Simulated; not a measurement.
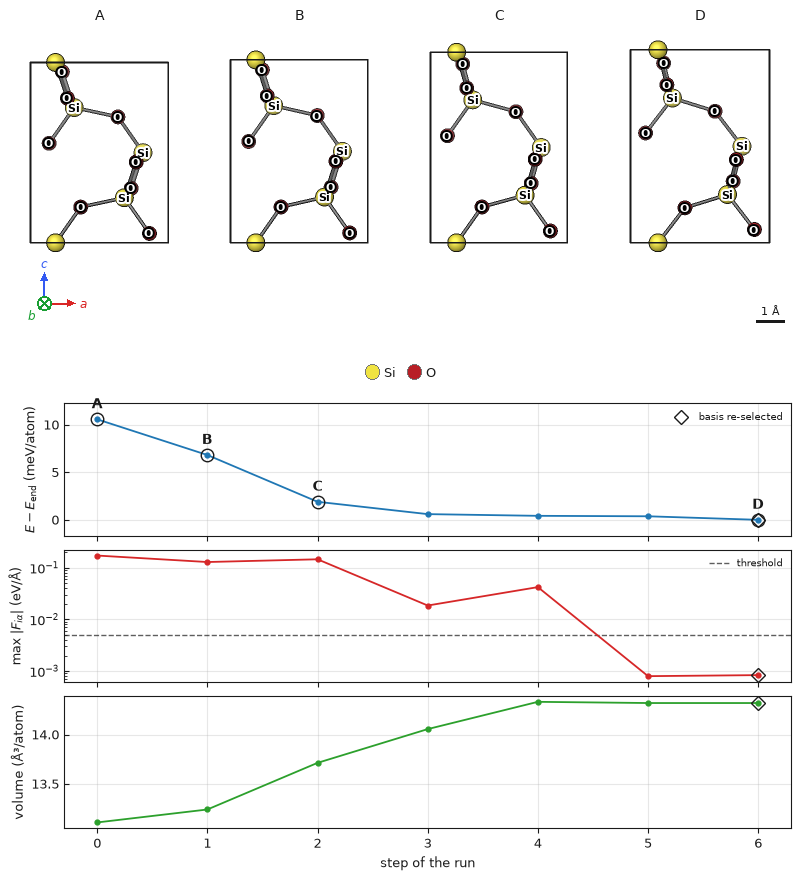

Frames of a relaxation of solid SiO$_{2}$ (set up in P4_32_12), marked on the history of the run. Style: ball-and-stick. Shown: the cell of the calculation, along the b axis.

Method: DFT r2SCAN, scalar-relativistic, plane waves, PAW. Settings: plane-wave cutoff 500 eV; k-point mesh 6 × 6 × 4; occupations gaussian; smearing width 0.02 eV; no spin polarisation; cell and atoms relaxed; force threshold 0.005 eV/Å; at most 80 steps.

What happens along the run?

Answer. The energy falls by 10.6 meV per atom in 5 accepted moves (6 points after the start). Largest force component: 0.17 eV/Å at the start, 0.00084 eV/Å at the end. Pressure: −1.24 GPa at the start and 0.00 GPa at the end. At 1 point the geometry stayed and the basis and grid were re-selected for the new cell (energy shift of 0.4 meV per atom at most each time). The largest moves relative to the cell, 0.18 Å, are those of O atoms. By element the largest moves are O 0.18 Å, Si 0.11 Å. The volume changes by +9.2 %, with a = b 4.933 → 4.983 Å (+1.0 %), c 6.465 → 6.920 Å (+7.0 %). Near-neighbour distances that change, for instance: O–Si 1.621 → 1.612 Å. Bond angles that change, for instance: Si–O–Si 137.7° → 145.2°, O–Si–O 109.5° → 111.6°. The space group stays P4_32_12 (No. 96). Energy changes below include the shifts from bases selected anew. From step 0 to 1: O atoms move most (0.02 Å), volume +1.0 %, energy −3.8 meV per atom. From step 1 to 2: O atoms move most (0.07 Å), volume +3.6 %, energy −4.9 meV per atom. From step 2 to 6: O atoms move most (0.09 Å), volume +4.4 %, energy −1.9 meV per atom.

A run of the r2SCAN cell relaxation behind this (12 atoms in its input) took 75 s (wall time) on 2 threads of Intel Xeon 6975P-C (Granite Rapids), with a peak memory of 0.83 GiB. Command: `dft run input.yaml --threads 2 --pin off --max-ram 5120MiB --backend cpu --events-out ev --progress --plain --runs-dir out`. The host was shared, and the program was a development build.
